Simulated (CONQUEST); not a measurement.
# TiOs: 7 runs along one coordinate

System: TiOs (Pm-3m, 2 atoms in the cell).
Method: Kohn-Sham DFT of a periodic cell, PBE, PseudoDojo NC PBE, no spin polarisation (CONQUEST 1.3).

The 7 runs differ only in the geometry, by an even scaling of the cell at fixed fractional positions. The structure derives from an entry of the Crystallography Open Database.

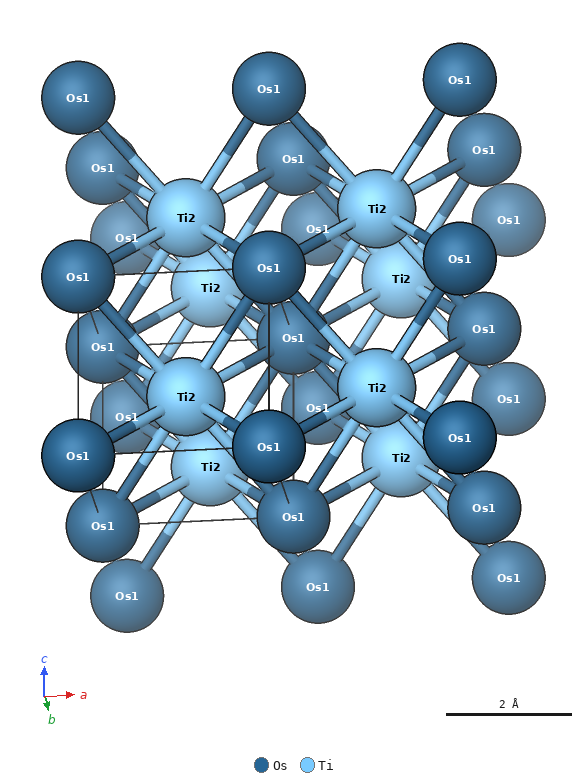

Figure 1. The structure of run 4 (ball-and-stick view of the cell of the calculation, repeated 2 × 2 × 2, seen at an oblique angle; atoms are numbered from 1 in the order of the input).

**Input of run 4**
```
IO.Title TiOs
IO.Coordinates coords.dat
IO.FractionalAtomicCoords T
IO.Iprint 2
IO.Iprint_init 1
General.NumberOfSpecies 2
General.PseudopotentialType hamann
AtomMove.TypeOfRun static
AtomMove.FullStress T
Grid.PointsAlongX 36
Grid.PointsAlongY 36
Grid.PointsAlongZ 36
DM.SolutionMethod diagon
Diag.MPMesh T
Diag.GammaCentred T
Diag.MPMeshX 9
Diag.MPMeshY 9
Diag.MPMeshZ 9
Diag.kT 0.00183747
minE.SCTolerance 1e-6
SC.MaxIters 100
IO.AtomChargeOutput T
%block ChemicalSpeciesLabel
1 190.200 Os
2 47.880 Ti
%endblock
```

Command:
```bash
OMP_NUM_THREADS=1 Conquest
```

Lattice vectors (Å) and fractional positions of run 4:
```
   3.080000    0.000000    0.000000
   0.000000    3.080000    0.000000
   0.000000    0.000000    3.080000
Os  0.000000  0.000000  0.000000
Ti  0.500000  0.500000  0.500000
```

Run 3 has the same physical settings and fractional positions; its lattice vectors (Å) are:
```
   3.059328    0.000000    0.000000
   0.000000    3.059328    0.000000
   0.000000    0.000000    3.059328
```

**Results, with one run withheld**

| run | volume per atom (Å³) | free energy per atom, from the lowest run given (meV) | pressure (GPa) |
| --- | --- | --- | --- |
| 1 | 13.733 | 86.99 | 25.06 |
| 2 | 14.025 | 48.21 | 17.71 |
| 3 | 14.317 | ? | ? |
| 4 | 14.609 | 5.73 | 5.83 |
| 5 | 14.901 | 0.00 | 0.45 |
| 6 | 15.193 | 3.60 | −4.26 |
| 7 | 15.486 | 14.63 | −8.09 |

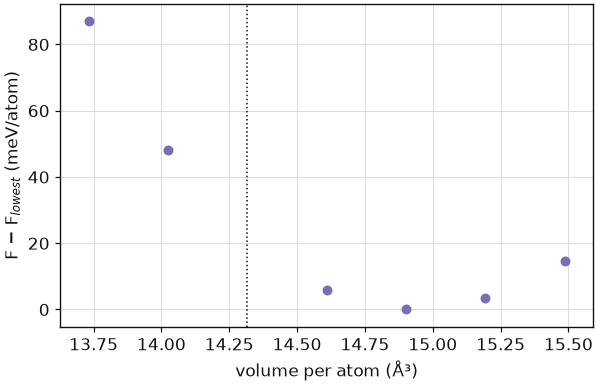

Figure 2. Free energy per atom of the runs given; the dotted line marks run 3.

Estimate the energy of run 3 from the others.

A cubic polynomial in V^(−2/3) (the Birch–Murnaghan form), fitted to the 6 runs given, misses them by at most 0.23 meV per atom. With x = V^(−2/3) − 0.16713 Å⁻², it reads F = 4.8902 + 4308.2 x + 9.6209e+05 x² + 1.036e+06 x³ (meV per atom). At run 3 it gives 21.44 meV per atom, and the run itself gives 21.48. The slope of the fit gives a pressure −dF/dV of 11.49 GPa there, and the run prints 11.63 GPa. The two needn't agree exactly: the fit is approximate, and the printed stress carries an error of its own. The fit has its minimum at 14.936 Å³ per atom, where V d²F/dV² gives 248 GPa: the bulk modulus at this level, since symmetry fixes the shape and the positions.

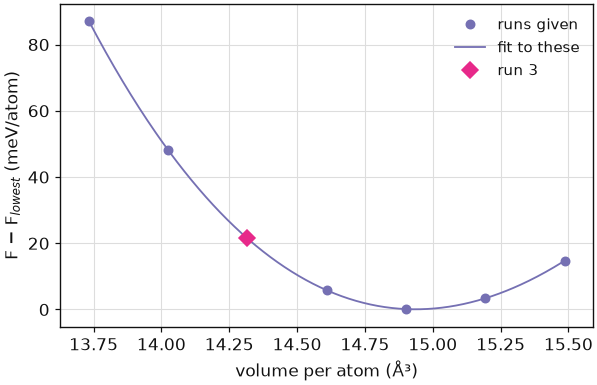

Figure 3. The fit and the withheld run.

**Some lines of the output (run 3)**
```
[...]
          DFT Total Energy                 :      -160.513920603757015 Ha
          Free Energy (E-TS)               :      -160.579424790840392 Ha
          DFT Total Energy                 :      -160.579124861279013 Ha
          Free Energy (E-TS)               :      -160.579417725841552 Ha
          DFT Total Energy                 :      -160.579068362417701 Ha
          Free Energy (E-TS)               :      -160.579395346544572 Ha
          DFT Total Energy                 :      -160.579181303490287 Ha
          Free Energy (E-TS)               :      -160.579394569916587 Ha
          DFT Total Energy                 :      -160.579183168483212 Ha
          Free Energy (E-TS)               :      -160.579395358275406 Ha
          DFT Total Energy                 :      -160.579184162034551 Ha
      | Free Energy as E-TS      =      -160.579395358275406 Ha
      |* DFT total energy        =      -160.579184162034551 Ha
    force: Average pressure:     11.62751690 GPa
```

Notes: Spin–orbit coupling is left out, which matters for Os. With a small basis of atomic orbitals these values can differ much from converged plane-wave results.

Cost: 7 timed runs behind this (PBE equation of state) took 2.6 to 4 min of wall time each (median 2.8 min), on one thread of Intel Xeon Platinum 8375C (Ice Lake). The hosts were shared with other jobs, which can slow a run.
